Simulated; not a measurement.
**A Fermi-surface study of NbRh (space group P4/mmm, No. 123)**

Input

```yaml
crystal:
  lattice:
    - [2.842, 0.0, 0.0]
    - [0.0, 2.842, 0.0]
    - [0.0, 0.0, 3.809]
  atoms:
    - { symbol: Nb, position: [0.0, 0.0, 0.0] }
    - { symbol: Rh, position: [0.5, 0.5, 0.5] }
basis:
  ecutwfc: 420
kpoints:
  mp_grid: { grid: [14, 14, 10] }
hamiltonian:
  xc: pbe
scf:
  occupations: { method: gaussian, width: 0.05 }
output:
  forces: true
  eigenvalues: true
  eigenstates:
    nscf_kmesh: { grid: [26, 26, 20] }
    top_band: c6
    de_dk: true
    localisation: true
  stress: true
checkpoint:
  write: ck
  compress: false
  write_wavefunctions: false
  write_every: 100000
```

Launched as:

```sh
dft run input.yaml --threads 1 --pin off --max-ram 3072MiB --backend cpu --events-out ev --progress --plain --runs-dir out
```

These are results of DFT PBE, scalar-relativistic, plane waves, PAW; levels and slopes on a dense k mesh at the converged density, not measurements. No spin polarisation. The levels come from a k mesh of 26×26×20 points. The geometry was not relaxed (residual pressure 8 GPa).

## 1. The sheets

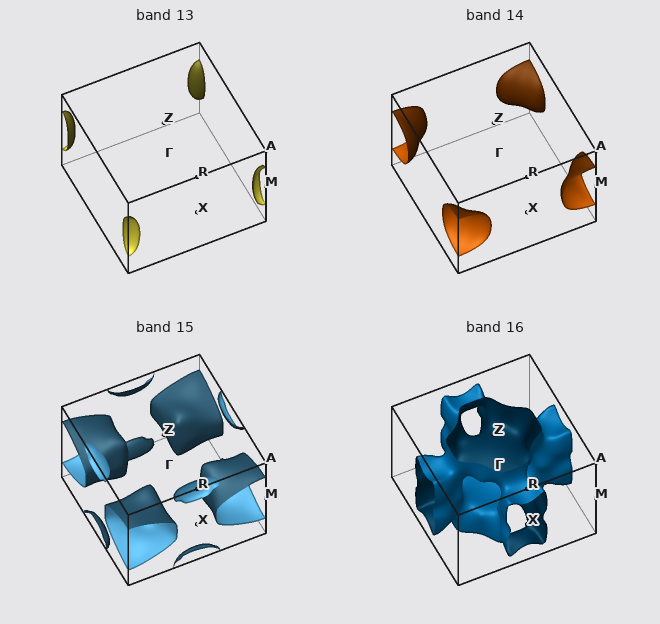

Fermi surface of this crystal. Each panel holds one band. The brighter face of a sheet looks towards empty states.

Q: Summarise the topology of this Fermi surface.

A: Four bands cross the Fermi level; this is a three-dimensional metal.

Band 13: one hole pocket centred at M (1.0 % of the zone).
Band 14: one hole pocket centred at M (5.7 % of the zone).
Band 15: one hole pocket centred at M (21 % of the zone) and two hole pockets centred at R (each 0.79 % of the zone).
Band 16: a multiply connected open sheet, with filled and empty regions both running through the repeated zones in all directions (the band is filled at Z and X and empty at Γ, M, A and R).
A pocket cut by a face of the zone is counted once with the part on the opposite face.

Q: What does the calculation give for N(E_F) and the Drude plasma frequency?

A: The density of states at the Fermi level is 1.6 states/eV per primitive cell. The intraband plasma frequency is 7.4 eV in all directions.

## 2. Speeds

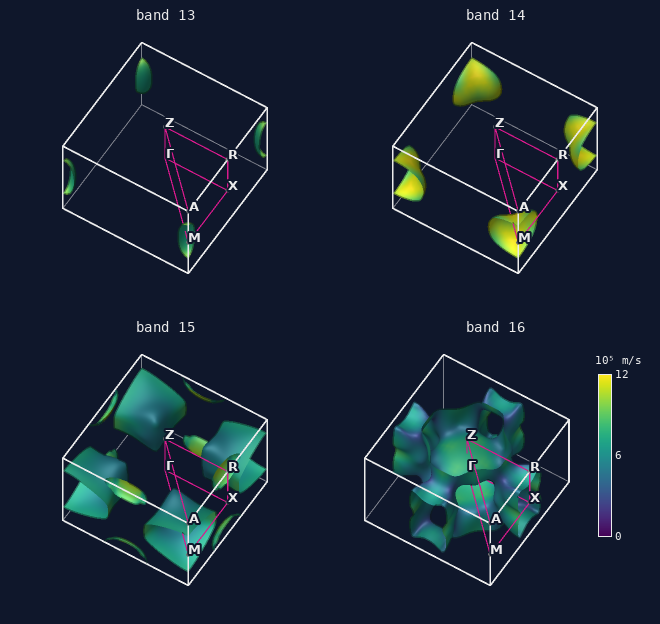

Fermi surface of this crystal, coloured by the Fermi speed.

Q: How fast are the electrons on each sheet?

A: Band 13: 6.9 to 9.5 × 10⁵ m/s over most of the sheet, 7.7 × 10⁵ m/s on average over states. Band 14: 8.9 to 12 × 10⁵ m/s over most of the sheet, 10 × 10⁵ m/s on average over states. Band 15: 5.0 to 10 × 10⁵ m/s over most of the sheet, 6.4 × 10⁵ m/s on average over states. Band 16: 3.4 to 8.2 × 10⁵ m/s over most of the sheet, 5.5 × 10⁵ m/s on average over states.

Q: Which of these bands adds most to the density of states at the Fermi level?

A: Band 16, with 0.88 of 1.6 states/eV per cell.

## 3. Cuts and bands

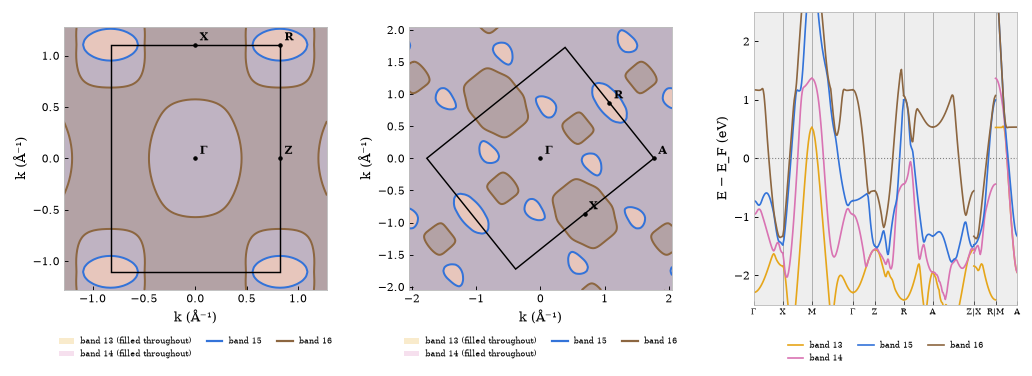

This crystal: cuts through the Fermi surface in the plane through Γ, Z and R and the plane through Γ, A and R, filled states shaded, and the bands that cross the Fermi level.

Q: For each band, read its level at the labelled points (eV from the Fermi level).

A:
| band | Γ | Z | M | A | R | X |
| --- | --- | --- | --- | --- | --- | --- |
| band 13 | −2.29 | −1.56 | +0.53 | −1.95 | −2.42 | −1.84 |
| band 14 | −0.96 | −1.56 | +1.37 | −1.95 | −0.44 | −1.62 |
| band 15 | −0.72 | −1.50 | above | −1.33 | +1.00 | −1.48 |
| band 16 | +1.17 | −0.56 | above | +0.53 | +1.07 | −1.33 |

Negative values are filled states; "above" and "below" lie outside the plotted window.

## 4. Weight on the atoms

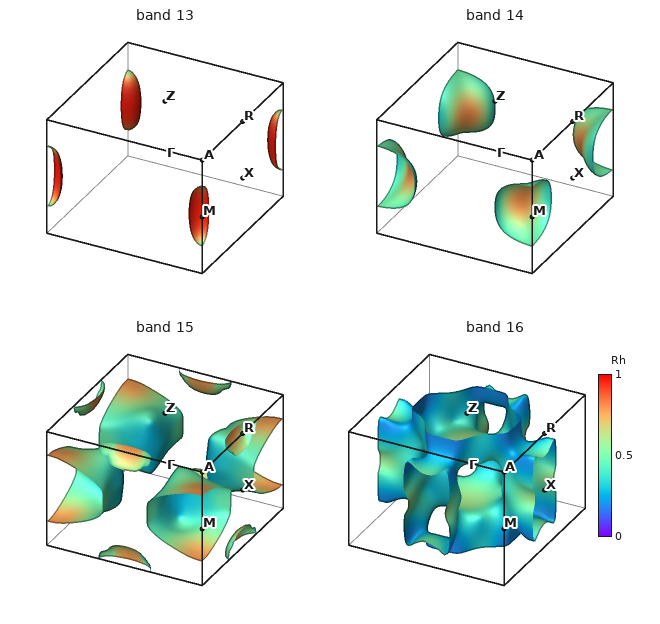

Fermi surface of this crystal, coloured by the weight of the states on Rh (Voronoi cells).

Q: On which elements do the states at the Fermi level lie?

A: Band 13: Rh (90 %) and Nb (10 %). Band 14: Rh (55 %) and Nb (45 %). Band 15: Nb (52 %) and Rh (48 %). Band 16: Nb (67 %) and Rh (33 %).

Spin-orbit coupling is left out; with Nb and Rh it can split, shift or remove sheets. Necks and pockets thinner than about two mesh steps aren't resolved, so separate pockets may in truth be joined.

Cost: 36 s on 1 thread of Arm Neoverse V1 (shared host), peak memory 0.59 GiB.
